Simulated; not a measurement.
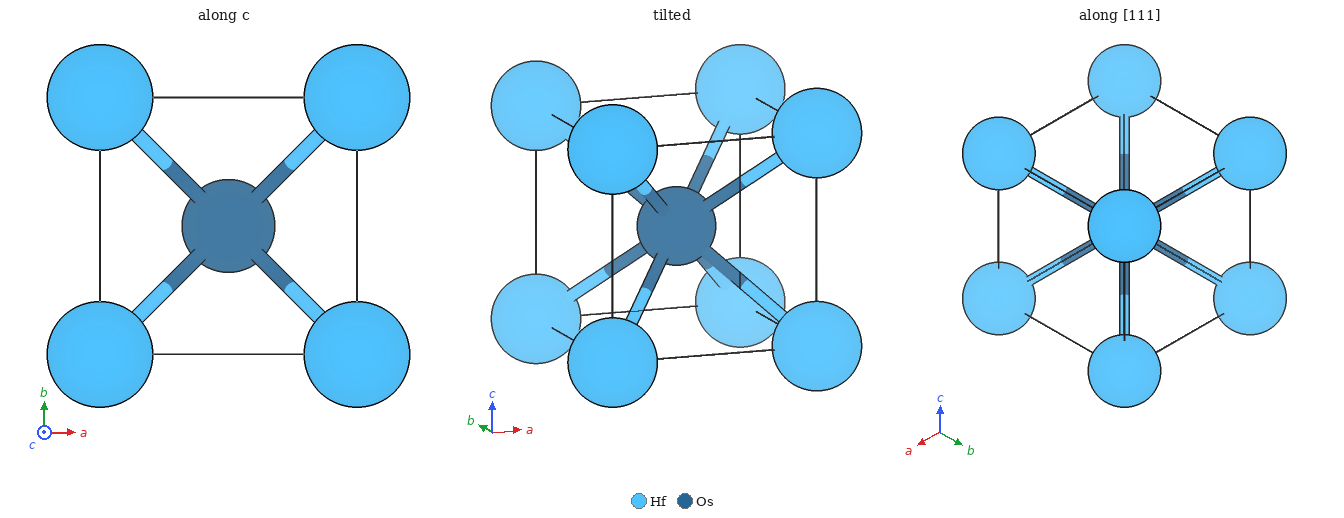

The crystal in a ball-and-stick representation, seen along the c axis, slightly off an axis and along [111]. One conventional unit cell is framed, with atoms on its boundary repeated.

What ratio of elements does the structure have?

HfOs. The cell holds 1 Hf, 1 Os, counting shared atoms by their share.

What is the Hermann-Mauguin symbol of the space group?

Pm-3m (No. 221), with Hf on 1a and Os on 1b.

Structure type?

Caesium chloride (CsCl, B2) type.

How is Os coordinated?

Each Os has eight Hf in a cubic arrangement. Some metal-metal contacts may not be counted.

Is the bonded network molecular, chain-like, layered or three-dimensional?

The bonds build a three-dimensional framework.

The model was built from a structure as deposited in the Crystallography Open Database. Earlier steps of the study may have refined or changed the cell and positions. It was the input of a calculation with the program.

Timing: a run of the r2SCAN single point behind this (2 atoms in its input) took 2.9 s of wall time on one thread of Arm Neoverse V1, with a peak memory of 0.36 GiB. The host was shared, and the program was a development build.
